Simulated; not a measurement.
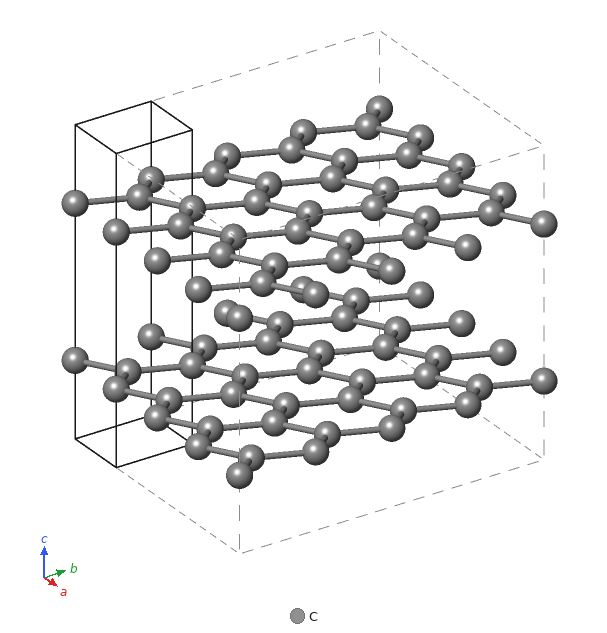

A ball-and-stick rendering, viewed slightly off an axis. The solid frame is a single conventional unit cell within a 4×4×1 block.

- The element is carbon.
- It belongs to space group P6_3/mmc (No. 194) and has a primitive hexagonal lattice.
- This arrangement goes by the name graphite type.
- The cell holds four atoms.
- C is linked to three C in a trigonal planar arrangement.
- The contacts within bonding distance build C layers parallel to (001).

The structure was taken from a structure as deposited in the Crystallography Open Database. Earlier steps of the study, as a rule a relaxation of our own, may have changed the cell and positions, so they can lie some per cent off the listed ones. The program was used for an electronic-structure calculation on it.

The PBE+D3(BJ) phonon run behind this needed 34 min on 2 threads of Intel Xeon Platinum 8488C (Sapphire Rapids), with a peak memory of 2.3 GiB. The host was shared, and the program was a development build.
